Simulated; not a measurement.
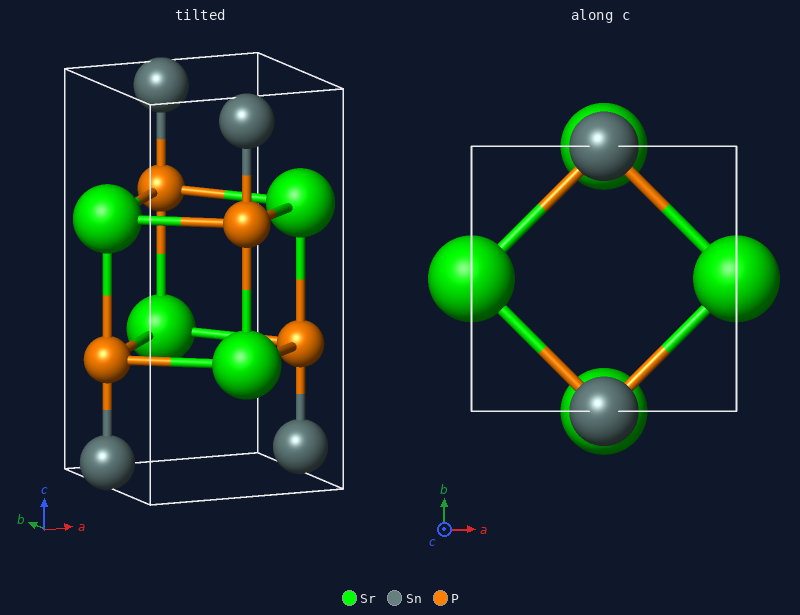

This ball-and-stick model is shown slightly off an axis and along the c axis. The edges of the conventional unit cell are marked.

Bond cut-offs: P–Sn up to 2.77 Å, P–Sr up to 3.79 Å (cut-off distances).

> What is the formula unit?

SrSnP. The cell holds 2 Sr, 2 Sn, 2 P, counting shared atoms by their share.

> Give the space group.

P4/nmm (No. 129), with Sr on 2c, Sn on 2c and P on 2c.

> What extended units do the bonds make?

The bonds build SrSnP layers parallel to (001).

The initial geometry was a structure listed in the Materials Project. The cell was then strained or its atoms displaced on purpose. A calculation with the program used it as input.

At this level of theory the cell isn't at rest (compressed, at 6 GPa and force components up to 4.2 eV/Å), so its distances can differ from those at equilibrium, the more so the softer the solid.

Time and hardware: the PBE single point behind this (6 atoms in its input) took 13 s of wall time on one thread (processor not recorded). The program was a development build.
